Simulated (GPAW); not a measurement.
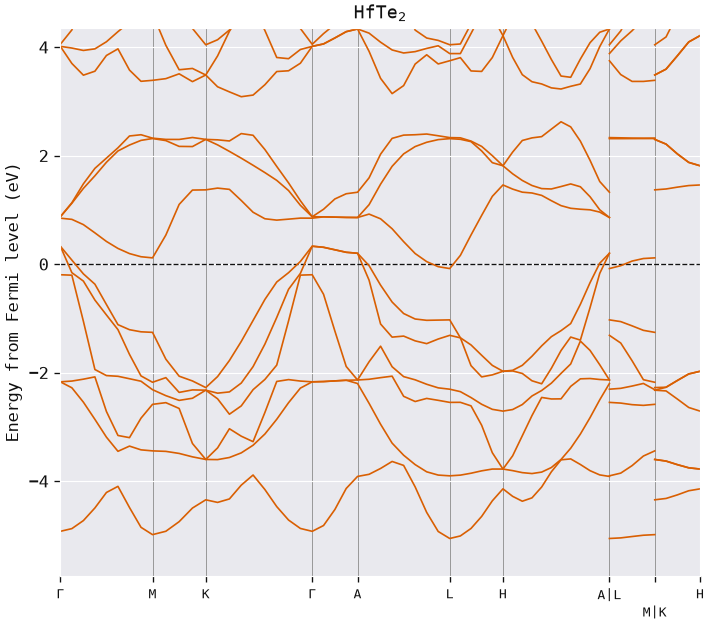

Band structure. Energies are counted from the Fermi level.

### Which Bravais lattice do the labels of the path belong to?

A hexagonal (primitive) lattice: the path Γ–M–K–Γ–A–L–H–A|L–M|K–H runs through the special points of its Brillouin zone.

Structure: CdI2-type HfTe2, space group P-3m1, 3 atoms in the cell; a = 3.992 Å, c = 7.032 Å (hexagonal axes).

Level of theory: PBEsol, PAW data sets generated in the run's folder for this functional, no spin polarisation, no spin-orbit coupling, 8×8×4 k mesh, 600 eV cutoff, Fermi-Dirac smearing of 0.05 eV; code GPAW 26.7.0.

### Metal, semiconductor or insulator?

A metal: bands cross the Fermi level along this path.

### Which levels at Γ lie nearest to the Fermi level?

At Γ the nearest levels lie 0.20 eV below and 0.33 eV above the Fermi level.

### By band count a gap could open at this filling. What closes it?

The last band that the electron count would fill rises to 0.33 eV above the Fermi level at Γ, leaving holes there, and the next band dips to 0.08 eV below it at L, holding electrons: an overlap of 0.41 eV.

Spin-orbit coupling is left out, which matters for Hf and Te. The cell is a database's computed one. Bands are joined in order of energy, so crossings between the computed points show as kinks or gaps.

The PBEsol band structure behind this (3 atoms in its input) needed 1.8 min of wall time on one thread of Arm Neoverse V2. The host was shared, so the time is rough.
